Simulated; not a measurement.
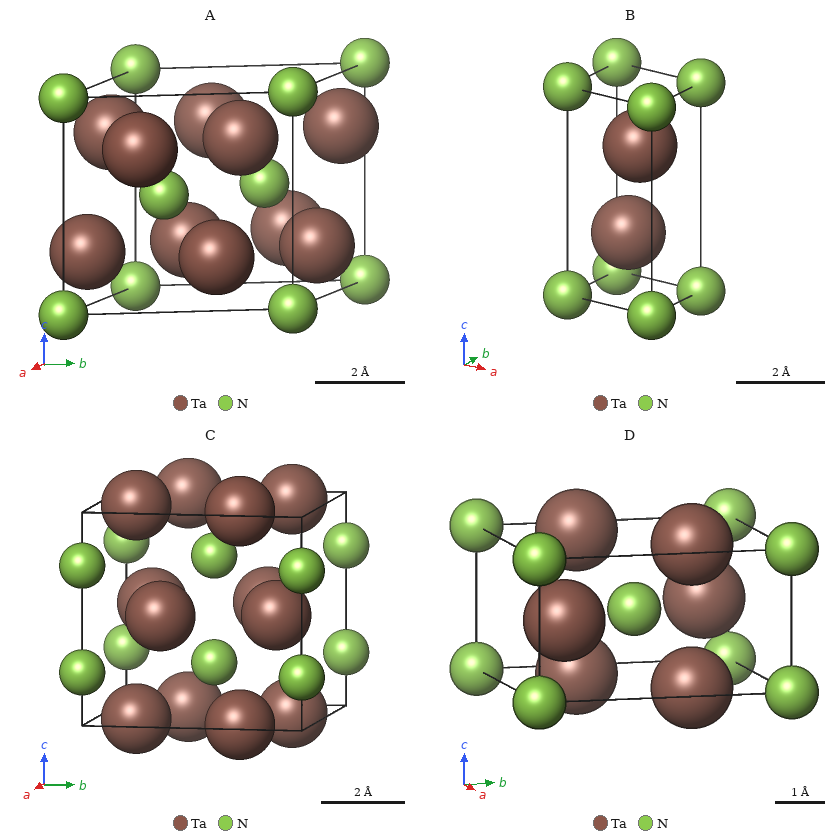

Four structures of Ta2N, each relaxed to rest (conventional cells in solid outline, small ones repeated, each panel with its own scale). Method: DFT PBE, scalar-relativistic, plane waves, PAW, without spin polarisation.

Give the type and space group of each panel.

Answer. A: 9 atoms a cell on a primitive hexagonal lattice, P-31m; B: 3 atoms a cell on a primitive hexagonal lattice, P-3m1; C: 12 atoms a cell on a body-centred tetragonal lattice, I4/mcm; D: 6 atoms a cell on a primitive orthorhombic lattice, Pnnm.

Rank them by energy, lowest first.

Answer. A, then D (+32 meV/atom), B (+113 meV/atom) and C (+650 meV/atom), energies at zero smearing.

Collect the results in a table.

Answer.
| panel | structure | E − E(lowest) (meV/atom) | volume (Å³/atom) | gap (eV) |
| --- | --- | --- | --- | --- |
| A | P-31m | 0 | 13.5 | metal |
| D | Pnnm | 32 | 13.4 | metal |
| B | P-3m1 | 113 | 13.6 | metal |
| C | I4/mcm | 650 | 13.0 | metal |

Some of these may be structure types tried for this composition rather than known phases, and the most stable form need not be among them. Gaps are taken on the k-mesh, the band path or extra points of each run.

Run times: 4 timed runs behind this (PBE cell relaxation; inputs of 3 to 9 atoms) took 40 s to 3.9 min of wall time each, on 1 to 2 threads of Intel Xeon 6975P-C (Granite Rapids) or Intel Xeon Platinum 8259CL (Skylake/Cascade Lake). The hosts were shared, so the times are rough. The program was a development build.
